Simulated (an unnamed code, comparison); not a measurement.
System: BaY₂ZnO₅, space group Pnma (No. 62).

Calculation (unnamed code): density functional and related methods for the ideal system with static nuclei, beside a published experiment.

method PBE; wave cutoff 420 eV; k mesh 2x4x4.

The measurement: x-ray powder Rietveld refinement; powder.

Predict the comparison of calculated and measured values of the lattice constant. The cases: c; a; b.

The mean deviation, computed less measured, is 0.06 Å and the mean absolute deviation 0.06 Å; every computed value is too high. The values, computed (measured): c 7.14 (7.07); a 12.41 (12.34); b 5.75 (5.71).

| value | computed lattice constant (Å) | measured |
| --- | --- | --- |
| c | 7.14 | 7.07 |
| a | 12.41 | 12.34 |
| b | 5.75 | 5.71 |

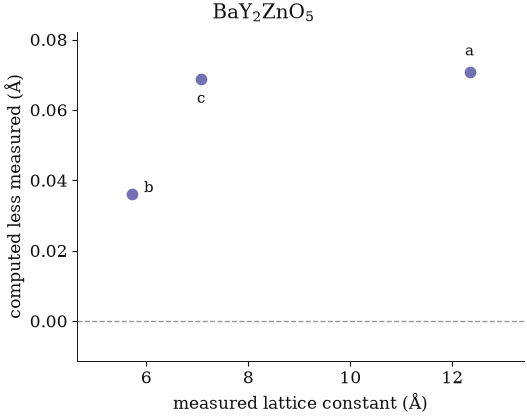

The deviations are plotted against the measured values.

Notes kept with the whole set of runs made for this paper; some concern runs or levels that aren't shown here:
- Cells, moduli and phonons were computed without spin-orbit coupling.

Cost: 6 of the runs behind this (unnamed code; inputs of 36 atoms) took 20 s to 6.1 min of wall time each (median 4.1 min), on 8 threads of Arm Neoverse V2. Among them: PBE single point, 20 s; PBE+D3(BJ) cell relaxation, 4 min. Each time covers all that its run computed. The hosts were shared, so the times are rough. The unnamed code was a development build.
